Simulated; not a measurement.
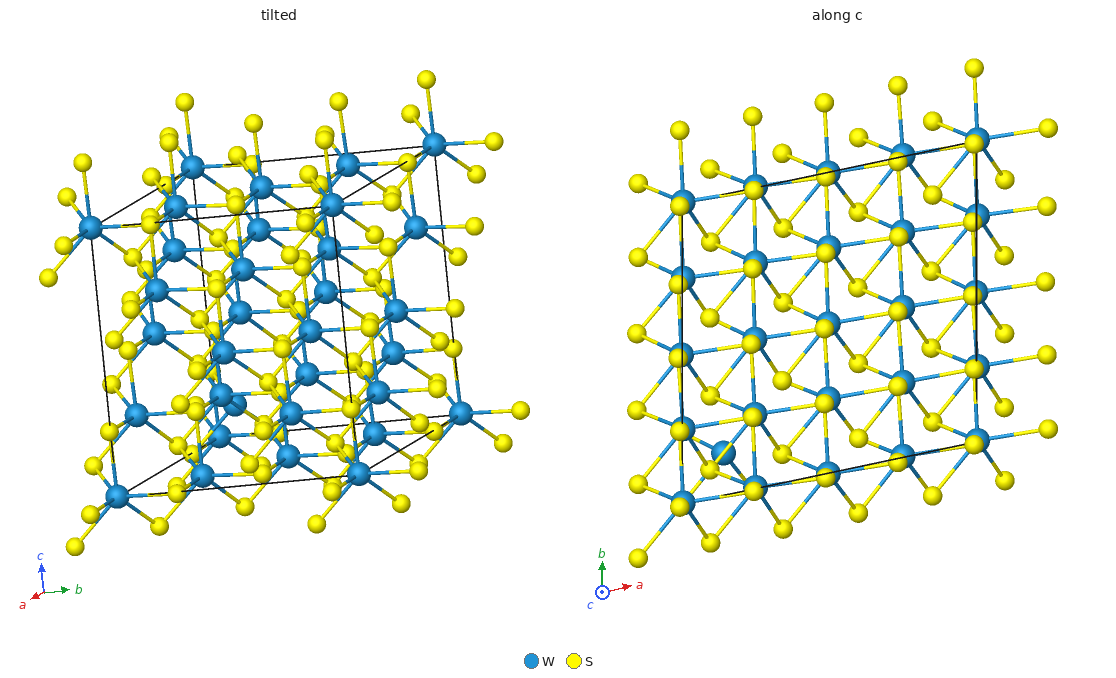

Ball-and-stick drawing of the structure, looking slightly off an axis and along the c axis. The simulation cell is outlined; an atom on or near a face, edge or corner is repeated at each equivalent position. A few atoms beyond the faces are included. Cell: a = 10.491 Å, b = 10.491 Å, c = 10.491 Å, α = 74.85°, β = 74.85°, γ = 74.85°.

Caption:

- The solid is W17S32.
- The structure has R3m (No. 160) symmetry and a rhombohedral (trigonal R) lattice.
- Counting shared atoms by their share gives 17 W, 32 S, or 49 atoms.
- Within bonding distance, the neighbour counts come to W 3 to 6 (mean 5.8) and S 3 to 4 (mean 3.1). Some metal-metal contacts may not be counted.

The model was built from a structure listed in the Materials Project, repeated into a supercell with a point defect put in. The atoms were relaxed in a fixed cell with DFT PBE, scalar-relativistic, plane waves, PAW.

Time and hardware: the PBE relaxation behind this (49 atoms in its input) took 4.6 min of wall time on 4 threads of AMD EPYC 9R45 (Zen 5), with a peak memory of 5.3 GiB. The host was shared with other jobs. The program was a development build.
